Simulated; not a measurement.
Geometry relaxation, with input and output: Na$_{2}$CuP (part 2 of 2)

Continued. System: Na$_{2}$CuP (Cmcm, 8 atoms in the cell). Method: DFT LDA, scalar-relativistic, plane waves, PAW, no spin polarisation; cutoff 420 eV, 8×8×8 k-mesh, Gaussian smearing of 0.02 eV. The structure derives from an entry of the Crystallography Open Database.

Geometry of the input (Å; fractional positions):
```
4.3350  -3.4900  0.0000
4.3350  3.4900  0.0000
0.0000  0.0000  5.3000
Na 0.9685  0.6861  0.2500
Na 0.0315  0.3139  0.7500
Na 0.6861  0.9685  0.7500
Na 0.3139  0.0315  0.2500
Cu 0.5000  0.5000  0.0000
Cu 0.5000  0.5000  0.5000
P  0.7595  0.2405  0.2500
P  0.2405  0.7595  0.7500
```

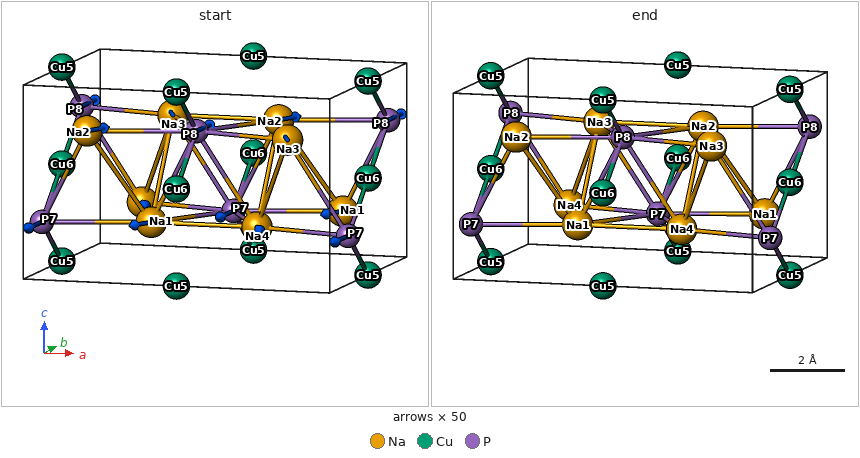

*Before (left) and after (right) the relaxation, at one scale (ball-and-stick view of the cell 2 times as large as that of the calculation, set on its symmetry axes, seen slightly off an axis). The blue arrows give the displacements (without the part carried along by the change of the cell), magnified 50 times.*

The energy falls by 24.5 meV per atom in 5 geometry steps. Largest force component: 0.5 eV/Å at the start, 0.00034 eV/Å at the end. Pressure: −3.95 GPa at the start and 0.00 GPa at the end. The largest moves relative to the cell, 0.029 Å, are those of P7 and P8. Largest moves by element: P 0.029 Å, Na 0.019 Å. Cu stays in place. The volume changes by −9.1 %, with a 8.670 → 8.471 Å (−2.3 %), b 6.980 → 6.778 Å (−2.9 %), c 5.300 → 5.078 Å (−4.2 %). Distances before and after: Na1–Na2 3.336 → 3.193 Å, Na1–P8 3.122 → 3.000 Å, Na1–Na3 3.303 → 3.201 Å, Na1–P7 3.056 → 2.966 Å. The space group stays Cmcm (No. 63). A last SCF at the same geometry on a re-selected plane-wave basis shifts the energy by +0.3 meV per atom. (Atoms are counted from 1 in the order of the input.)

```
basis re-selected at this cell: Δ(F+E_penalty+E_count) = +2.166e-3 eV, ΔP = -0.005 GPa vs the last step (what re-selecting the basis moved, of the pressure what is left beyond the Pulay correction that the steps carried, after the strain that the cell walked since its last selection, with what the two solves' SCF thresholds leave and, on support functions, any second-order correction that the steps lacked; it is no measure of the basis error at this ecutwfc). This SCF's stress stands 1.02e-2 GPa from its target on what of the cell is left free (relax.cell.stress_tol is 5.00e-2 GPa) and its largest allowed force component is 3.39e-4 eV/Å (relax.f_tol is 5.00e-3 eV/Å): within both
SCF converged after 6 iterations
Free energy (F): -20432.785533 eV
Harris-Foulkes:  -20432.785533 eV  (|F-HF|=1.09e-11)
Internal energy: -20432.785533 eV  (E = F + TS)
E sigma→0 (E₀):  -20432.785533 eV
Fermi energy:    6.622785 eV
--- Per-component energies (eV) ---
  E_band       = -1847.898868
  E_kinetic    = 1229.267340
  E_local      = -17279.928304  (includes V_loc(G=0)·N_el)
  E_nonlocal   = 1326.432573
  E_hartree    = 7256.330785
  E_xc         = -455.056239
  E_vxc        = -553.915019  (∫ρ·V_xc dr)
  E_paw        = -5245.516751  (= ΣΔE_a)
  E_vpaw       = -1082.417026  (= ΣTr[D̂ρ^β])
  E_aug_tail   = 0.000392  (compensation charges beyond the density's cutoff)
  E_ewald      = -7266.012911
  E_core_change = 1.697583  (= ΣΔE_core)
  E_smearing   = -0.000000  (= −TS)
  E_closure    = 0.000000  (closes the sum)
  Σ components = -20432.785533   (vs F -20432.785533, Δ=0.00e0)
--- Forces (eV/Å), atoms counted from 1 ---
  atom   1  Na    -0.00027822    -0.00018197    -0.00000000
  atom   2  Na     0.00027822     0.00018197     0.00000000
  atom   3  Na    -0.00027822     0.00018197     0.00000000
  atom   4  Na     0.00027822    -0.00018197    -0.00000000
  atom   5  Cu     0.00000000    -0.00000000     0.00000000
  atom   6  Cu    -0.00000000    -0.00000000    -0.00000000
  atom   7  P     -0.00000000    -0.00033942     0.00000000
  atom   8  P      0.00000000     0.00033942    -0.00000000
  max |Σ_I F_I| component: 3.47e-18 eV/Å
--- Stress (GPa, compression-positive) ---
       -0.010191       0.000000      -0.000000
        0.000000      -0.000747       0.000000
       -0.000000       0.000000      -0.002988
  P = ⅓ Tr σ = -0.0046 GPa (-0.046 kbar)
--- Band table (eV; the first three rows and the last of 105) ---
  k-point 0: bands = ["-105.2386", "-105.2334", "-63.2177", "-63.1912", "-63.0141", "-62.9728", "-62.9714", "-62.9673", "-44.9438", "-44.9323", "-44.9294", "-44.9291", "-17.5241", "-17.5064", "-17.4921", "-17.4709", "-17.4655", "-17.4555", "-17.4540", "-17.4526", "-17.4259", "-17.4151", "-17.4025", "-17.4006", "-4.0792", "-2.7332", "1.6495", "2.2339", "2.5999", "2.6300", "3.4498", "3.5829", "3.7937", "3.8430", "4.0059", "4.1674", "4.3836", "4.9564", "5.1341", "5.2583", "5.7673", "5.7686", "6.8692", "7.0501", "7.8987", "10.4462", "10.7142", "11.7491", "12.3082", "12.9669", "13.2945"]
  k-point 1: bands = ["-105.2384", "-105.2336", "-63.2166", "-63.1921", "-63.0126", "-62.9731", "-62.9726", "-62.9676", "-44.9434", "-44.9327", "-44.9293", "-44.9291", "-17.5217", "-17.5058", "-17.4909", "-17.4795", "-17.4706", "-17.4646", "-17.4477", "-17.4369", "-17.4276", "-17.4189", "-17.4009", "-17.4006", "-4.0281", "-2.7806", "1.7222", "2.2539", "2.6470", "2.6640", "3.4761", "3.5877", "3.7326", "3.7945", "3.9045", "4.1104", "4.2863", "4.9898", "5.0860", "5.1108", "5.4031", "5.7752", "7.1434", "7.5299", "8.1610", "10.5974", "10.7681", "11.0586", "11.9746", "12.6608", "12.8323"]
  k-point 2: bands = ["-105.2379", "-105.2341", "-63.2134", "-63.1946", "-63.0083", "-62.9781", "-62.9720", "-62.9681", "-44.9421", "-44.9340", "-44.9293", "-44.9291", "-17.5156", "-17.5046", "-17.4910", "-17.4867", "-17.4857", "-17.4619", "-17.4376", "-17.4325", "-17.4293", "-17.4254", "-17.3994", "-17.3972", "-3.8814", "-2.9195", "1.9342", "2.3310", "2.7634", "2.7880", "3.4928", "3.5515", "3.5670", "3.5804", "3.7205", "4.0282", "4.1214", "4.4429", "4.9064", "5.2076", "5.3273", "5.7860", "7.4184", "8.6560", "8.7242", "10.0879", "11.0052", "11.0354", "11.4679", "11.8404", "12.0513"]
  k-point 104: bands = ["-105.2360", "-105.2360", "-63.2036", "-63.2036", "-62.9937", "-62.9937", "-62.9701", "-62.9701", "-44.9370", "-44.9370", "-44.9303", "-44.9303", "-17.5211", "-17.5211", "-17.4949", "-17.4949", "-17.4646", "-17.4646", "-17.4344", "-17.4344", "-17.4226", "-17.4226", "-17.3986", "-17.3986", "-3.2780", "-3.2780", "2.5153", "2.5153", "2.8200", "2.8200", "2.9376", "2.9376", "3.5255", "3.5255", "3.8015", "3.8015", "3.8774", "3.8774", "4.7093", "4.7093", "4.7458", "4.7458", "9.8145", "9.8145", "10.5882", "10.5882", "11.6495", "11.6495", "12.7654", "12.7654", "13.0264"]
--- Relaxed structure (6 steps of the walk, 6 accepted, 1 SCFs on fresh bases) ---
  F+E_penalty+E_count = -20432.78553299 eV   max|allowed force component| = 3.394e-4 eV/Å   (the final SCF, on the basis selected at the relaxed cell)
  cell:  # Å, volume = 145.7783 Å³
    - [4.235485147307211, -3.389160616179618, 0.0]
    - [4.235485147307211, 3.389160616179618, 0.0]
    - [0.0, 0.0, 5.077706632055416]
  atoms:
    - { symbol: Na, position: [0.9701770130899865, 0.6826265356899546, 0.25] }
    - { symbol: Na, position: [0.029822986910013533, 0.31737346431004543, 0.75] }
    - { symbol: Na, position: [0.6826265356899546, 0.9701770130899865, 0.75] }
    - { symbol: Na, position: [0.31737346431004543, 0.029822986910013533, 0.25] }
    - { symbol: Cu, position: [0.49999999999999994, 0.49999999999999994, 0.0] }
    - { symbol: Cu, position: [0.49999999999999994, 0.49999999999999994, 0.5] }
    - { symbol: P, position: [0.7638209727940333, 0.23617902720596667, 0.25] }
    - { symbol: P, position: [0.23617902720596667, 0.7638209727940333, 0.75] }
```

Trajectory as extended XYZ (Å, eV, eV/Å), 7 frames, from step=1 to step=7
```
8
Lattice="4.3350 -3.4900 0.0000 4.3350 3.4900 0.0000 0.0000 0.0000 5.3000" Properties=species:S:1:pos:R:3:forces:R:3 step=1 energy=-20432.59164 pressure_GPa=-3.95
Na    7.1727   -0.9856    1.3250   -0.0484  -0.0473   0.0000
Na    1.4973    0.9856    3.9750    0.0484   0.0473   0.0000
Na    7.1727    0.9856    3.9750   -0.0484   0.0473   0.0000
Na    1.4973   -0.9856    1.3250    0.0484  -0.0473   0.0000
Cu    4.3350    0.0000    0.0000    0.0000   0.0000   0.0000
Cu    4.3350    0.0000    2.6500    0.0000   0.0000   0.0000
P     4.3350   -1.8113    1.3250    0.0000   0.4997   0.0000
P     4.3350    1.8113    3.9750    0.0000  -0.4997   0.0000
8
Lattice="4.2759 -3.3940 0.0000 4.2759 3.3940 0.0000 0.0000 0.0000 5.1744" Properties=species:S:1:pos:R:3:forces:R:3 step=2 energy=-20432.75855 pressure_GPa=-1.61
Na    7.0540   -0.9758    1.2936    0.0360  -0.0105   0.0000
Na    1.4979    0.9758    3.8808   -0.0360   0.0105   0.0000
Na    7.0540    0.9758    3.8808    0.0360   0.0105   0.0000
Na    1.4979   -0.9758    1.2936   -0.0360  -0.0105   0.0000
Cu    4.2759    0.0000    0.0000    0.0000   0.0000   0.0000
Cu    4.2759    0.0000    2.5872    0.0000   0.0000   0.0000
P     4.2759   -1.8003    1.2936    0.0000   0.3202   0.0000
P     4.2759    1.8003    3.8808    0.0000  -0.3202   0.0000
8
Lattice="4.2226 -3.3767 0.0000 4.2226 3.3767 0.0000 0.0000 0.0000 5.0797" Properties=species:S:1:pos:R:3:forces:R:3 step=3 energy=-20432.78644 pressure_GPa=0.38
Na    6.9808   -0.9716    1.2699   -0.0058   0.0024   0.0000
Na    1.4644    0.9716    3.8098    0.0058  -0.0024   0.0000
Na    6.9808    0.9716    3.8098   -0.0058  -0.0024   0.0000
Na    1.4644   -0.9716    1.2699    0.0058   0.0024   0.0000
Cu    4.2226    0.0000    0.0000    0.0000   0.0000   0.0000
Cu    4.2226    0.0000    2.5399    0.0000   0.0000   0.0000
P     4.2226   -1.7804    1.2699    0.0000  -0.0780   0.0000
P     4.2226    1.7804    3.8098    0.0000   0.0780   0.0000
8
Lattice="4.2352 -3.3852 0.0000 4.2352 3.3852 0.0000 0.0000 0.0000 5.0856" Properties=species:S:1:pos:R:3:forces:R:3 step=4 energy=-20432.78761 pressure_GPa=-0.00
Na    6.9997   -0.9738    1.2714    0.0005   0.0001   0.0000
Na    1.4706    0.9738    3.8142   -0.0005  -0.0001   0.0000
Na    6.9997    0.9738    3.8142    0.0005  -0.0001   0.0000
Na    1.4706   -0.9738    1.2714   -0.0005   0.0001   0.0000
Cu    4.2352    0.0000    0.0000    0.0000   0.0000   0.0000
Cu    4.2352    0.0000    2.5428    0.0000   0.0000   0.0000
P     4.2352   -1.7860    1.2714    0.0000  -0.0081   0.0000
P     4.2352    1.7860    3.8142    0.0000   0.0081   0.0000
8
Lattice="4.2338 -3.3882 0.0000 4.2338 3.3882 0.0000 0.0000 0.0000 5.0813" Properties=species:S:1:pos:R:3:forces:R:3 step=5 energy=-20432.78767 pressure_GPa=-0.01
Na    6.9981   -0.9752    1.2703   -0.0020   0.0013   0.0000
Na    1.4695    0.9752    3.8110    0.0020  -0.0013   0.0000
Na    6.9981    0.9752    3.8110   -0.0020  -0.0013   0.0000
Na    1.4695   -0.9752    1.2703    0.0020   0.0013   0.0000
Cu    4.2338    0.0000    0.0000    0.0000   0.0000   0.0000
Cu    4.2338    0.0000    2.5407    0.0000   0.0000   0.0000
P     4.2338   -1.7880    1.2703    0.0000   0.0045   0.0000
P     4.2338    1.7880    3.8110    0.0000  -0.0045   0.0000
8
Lattice="4.2355 -3.3892 0.0000 4.2355 3.3892 0.0000 0.0000 0.0000 5.0777" Properties=species:S:1:pos:R:3:forces:R:3 step=6 energy=-20432.78770 pressure_GPa=0.00
Na    7.0004   -0.9746    1.2694   -0.0003  -0.0002   0.0000
Na    1.4705    0.9746    3.8083    0.0003   0.0002   0.0000
Na    7.0004    0.9746    3.8083   -0.0003   0.0002   0.0000
Na    1.4705   -0.9746    1.2694    0.0003  -0.0002   0.0000
Cu    4.2355    0.0000    0.0000    0.0000   0.0000   0.0000
Cu    4.2355    0.0000    2.5389    0.0000   0.0000   0.0000
P     4.2355   -1.7883    1.2694    0.0000  -0.0005   0.0000
P     4.2355    1.7883    3.8083    0.0000   0.0005   0.0000
8
Lattice="4.2355 -3.3892 0.0000 4.2355 3.3892 0.0000 0.0000 0.0000 5.0777" Properties=species:S:1:pos:R:3:forces:R:3 step=7 energy=-20432.78553 pressure_GPa=-0.00
Na    7.0004   -0.9746    1.2694   -0.0003  -0.0002   0.0000
Na    1.4705    0.9746    3.8083    0.0003   0.0002   0.0000
Na    7.0004    0.9746    3.8083   -0.0003   0.0002   0.0000
Na    1.4705   -0.9746    1.2694    0.0003  -0.0002   0.0000
Cu    4.2355    0.0000    0.0000    0.0000   0.0000   0.0000
Cu    4.2355    0.0000    2.5389    0.0000   0.0000   0.0000
P     4.2355   -1.7883    1.2694    0.0000  -0.0003   0.0000
P     4.2355    1.7883    3.8083    0.0000   0.0003   0.0000
```

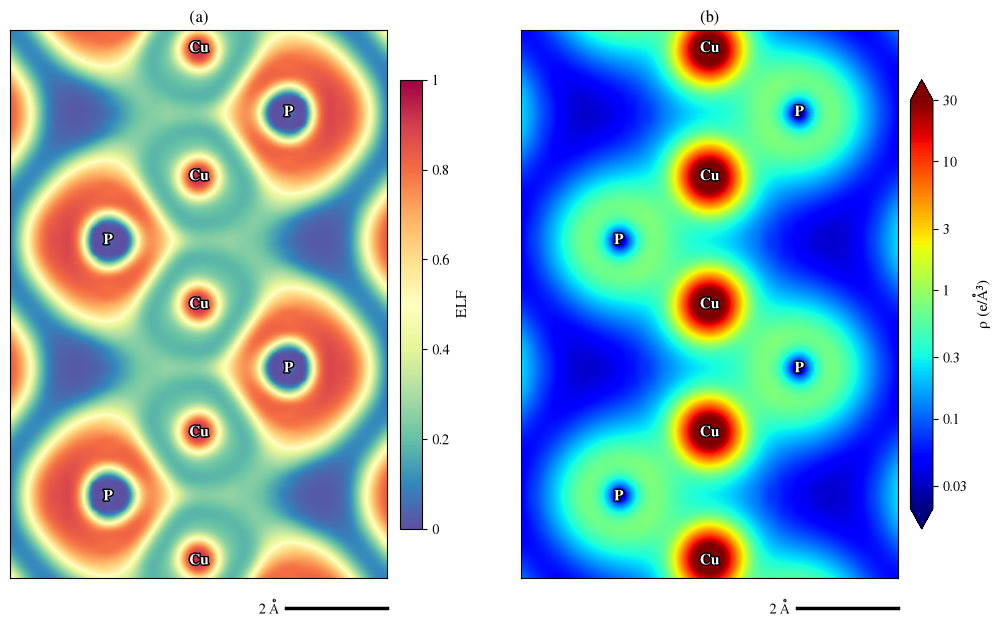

*(a) ELF; (b) valence charge density (pseudo) on the (100) plane of the conventional cell.*

The plane passes through Cu and P nuclei. Cu–P (2.19 Å): ρ at the midpoint is about 0.63 e/Å³; the ELF is about 0.50 at the midpoint. Away from the nuclei the density in this plane falls to 0.03 e/Å³ at its lowest. The strong features right at Cu lie inside the PAW spheres (semicore, d or f shells) and say nothing about bonding. Core electrons are frozen (PAW), so the fields are smoothed inside the atomic spheres.

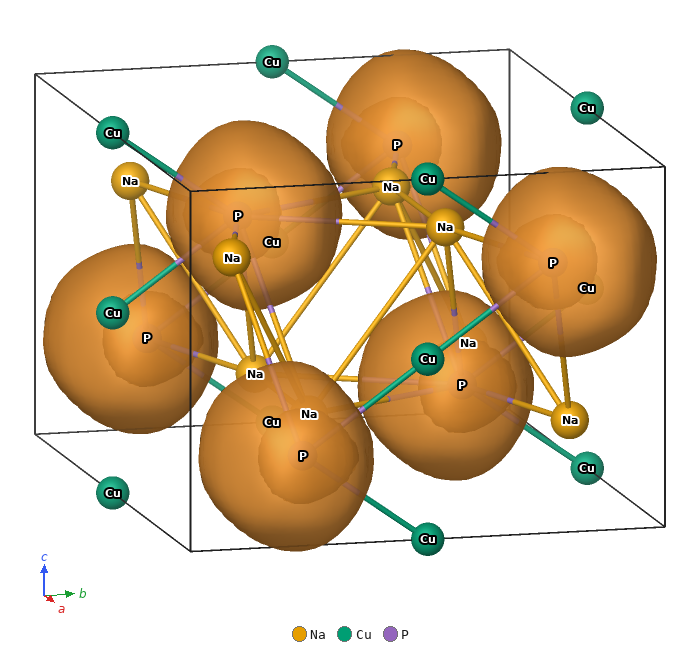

*Isosurface of the ELF at 0.7 (orange), seen slightly off an axis. Core shells and regions of very low density are left out. Sticks mark near contacts. The outline is the cell set on symmetry axes.*

Values along the shortest contacts: Cu–P (2.19 Å): the ELF is about 0.50 at the midpoint. Na–P (2.88 Å): the ELF is about 0.50 at the midpoint, as expected for a contact without a shared pair.

Key numbers

```csv
quantity,value
outcome,converged
space group (tolerance 0.01 Å),Cmcm (63)
electrons treated,84
free energy,−20432.7855 eV
Fermi energy,6.623 eV
gap on the k-point mesh,0.49 eV
pressure,0.00 GPa
final volume,145.78 Å³
largest force (length of the vector) at the end,under 0.001 eV/Å
final cell,"a = 5.425 Å, b = 5.425 Å, c = 5.078 Å, α = 90.00°, β = 90.00°, γ = 77.33°"
wall time,2.8 min (CPU time 5.5 min)
peak memory,0.83 GiB
```

Hardware: 2 threads of Arm Neoverse V2. The host was shared, and the program was a development build.
